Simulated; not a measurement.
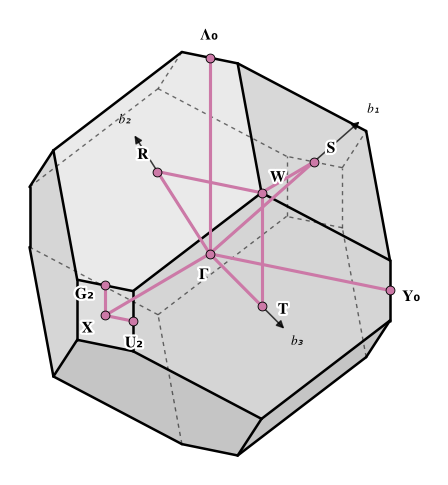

The first Brillouin zone and its special points. Crystal: TlCNO, the input geometry of an electronic-structure calculation (not necessarily at equilibrium). Symmetry computed with spglib at a tolerance of 0.002 Å; standard conventional cell.

Space group Ima2 (No. 46); a = 7.403 Å, b = 6.333 Å, c = 6.343 Å, α = 90.00°, β = 90.00°, γ = 90.00°.

Labels and path follow the convention of Hinuma et al. (2017), as computed by seekpath; the arrows show the directions of the reciprocal primitive vectors b₁, b₂, b₃, in which coordinates are given; lengths include the factor 2π.

> List the special points with their coordinates and distances from Γ.

```json
{"point": "Γ", "k₁": "0", "k₂": "0", "k₃": "0", "length of k (1/Å)": "0.000"}
{"point": "X", "k₁": "−1/2", "k₂": "1/2", "k₃": "1/2", "length of k (1/Å)": "0.849"}
{"point": "S", "k₁": "1/2", "k₂": "0", "k₃": "0", "length of k (1/Å)": "0.701"}
{"point": "R", "k₁": "0", "k₂": "1/2", "k₃": "0", "length of k (1/Å)": "0.652"}
{"point": "T", "k₁": "0", "k₂": "0", "k₃": "1/2", "length of k (1/Å)": "0.653"}
{"point": "W", "k₁": "1/4", "k₂": "1/4", "k₃": "1/4", "length of k (1/Å)": "0.819"}
{"point": "Y₀", "k₁": "0.433", "k₂": "−0.433", "k₃": "0.433", "length of k (1/Å)": "0.859"}
{"point": "U₂", "k₁": "−0.433", "k₂": "0.433", "k₃": "0.567", "length of k (1/Å)": "0.859"}
{"point": "Λ₀", "k₁": "0.434", "k₂": "0.434", "k₃": "−0.434", "length of k (1/Å)": "0.859"}
{"point": "G₂", "k₁": "−0.434", "k₂": "0.566", "k₃": "0.434", "length of k (1/Å)": "0.859"}
```

> What is the zone's volume?

(2π)³ over the primitive cell's volume of 148.70 Å³: 1.67 Å⁻³.

The PBE+D3(BJ) single point behind this (16 atoms in its input) needed 1.2 s of wall time on 4 threads (processor not recorded). Launch command: `dft run input.yaml --threads 4 --pin off --max-ram 5120MiB --backend cpu --events-out ev --progress --plain --runs-dir out`. The program was a development build.
